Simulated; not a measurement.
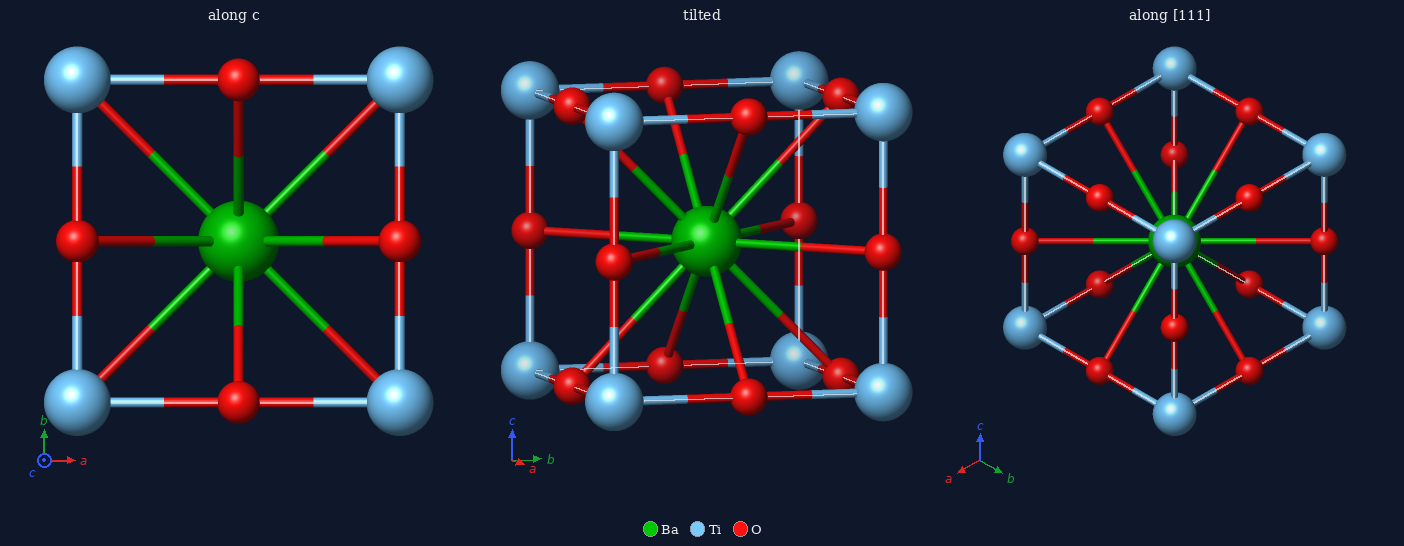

Ball-and-stick drawing of the structure, looking along the c axis, slightly off an axis and along [111]. The lines enclose the conventional unit cell; boundary atoms appear with their images.

Counted as bonded: Ba–O up to 3.57 Å, O–Ti up to 2.52 Å (cut-off distances).

**Work out the formula from the picture.**

BaTiO$_{3}$. The cell holds 1 Ba, 1 Ti, 3 O, counting shared atoms by their share.

**What are the crystal system and the lattice centring?**

Primitive cubic.

**Determine the space group.**

Pm-3m (No. 221), with Ba on 1b, Ti on 1a and O on 3d.

**Which textbook structure type do you recognise?**

Cubic perovskite.

It goes back to a structure listed in the Materials Project. Earlier steps of the study may have refined or changed the cell and positions. A calculation with the program used it as input.

At this level of theory the cell isn't at rest (stretched, at -5 GPa), so its distances can differ from those at equilibrium, the more so the softer the solid.

Timing: a run of the PBEsol single point behind this (5 atoms in its input) took 4.5 s of wall time on one thread of Intel Xeon Platinum 8488C (Sapphire Rapids), with a peak memory of 0.4 GiB. The host was shared, so the time is rough. The program was a development build.
